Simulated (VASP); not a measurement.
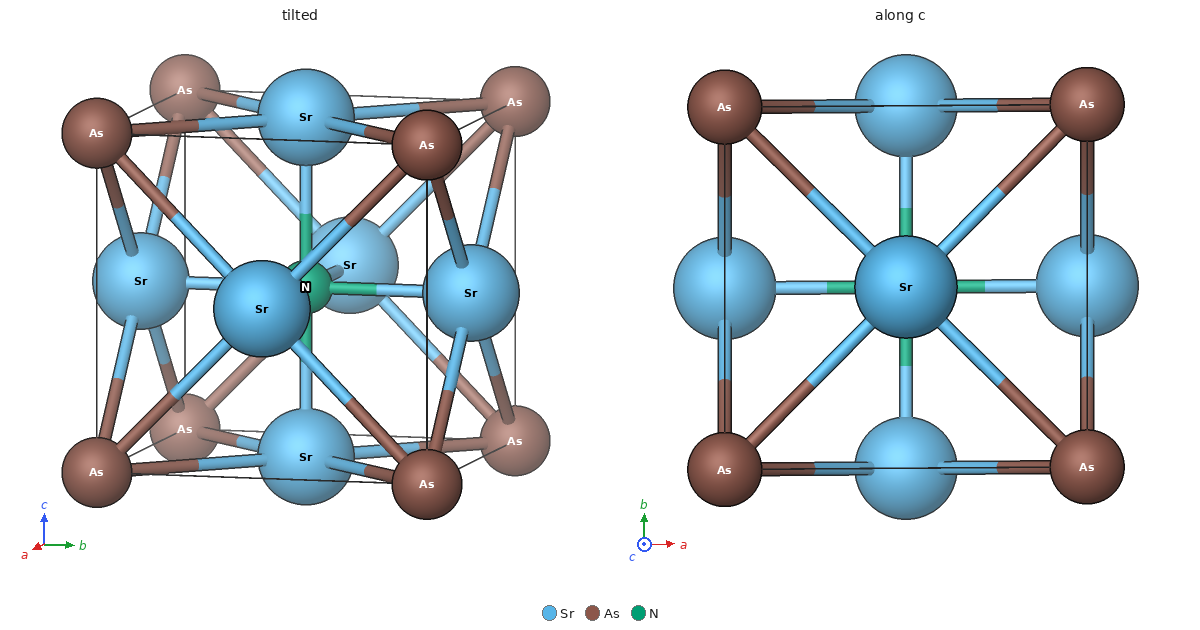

Ball-and-stick representation of a periodic structure, projected slightly off an axis and along the c axis. Atoms at the boundary of the unit cell (the box) are drawn once for each face, edge or corner they touch.

Sr3AsN, a = 5.09 Å, b = 5.09 Å, c = 5.09 Å, α = 90.00°, β = 90.00°, γ = 89.58°.

Calculation details: VASP, DFT, PBE, plane waves, PAW; cutoff 520 eV, k-point mesh 6×6×6, Fermi-Dirac smearing of 0.02 eV.

**Is the electronic structure metallic or gapped?**

A semiconductor at this level, with a gap of 0.42 eV, direct.

**What is the pressure at this volume?**

The computed pressure is 1.0 GPa (compressed: it would expand).

The structure was taken from a structure listed in the Materials Project. The cell was then strained or its atoms displaced on purpose. A calculation with VASP used it as input.

Time and hardware: the PBE single point behind this (5 atoms in its input) took 3.4 min of wall time on one MPI rank of Intel Xeon Platinum 8488C. Command: `mpirun -np 1 vasp_std`. The host was shared, so the time is rough.
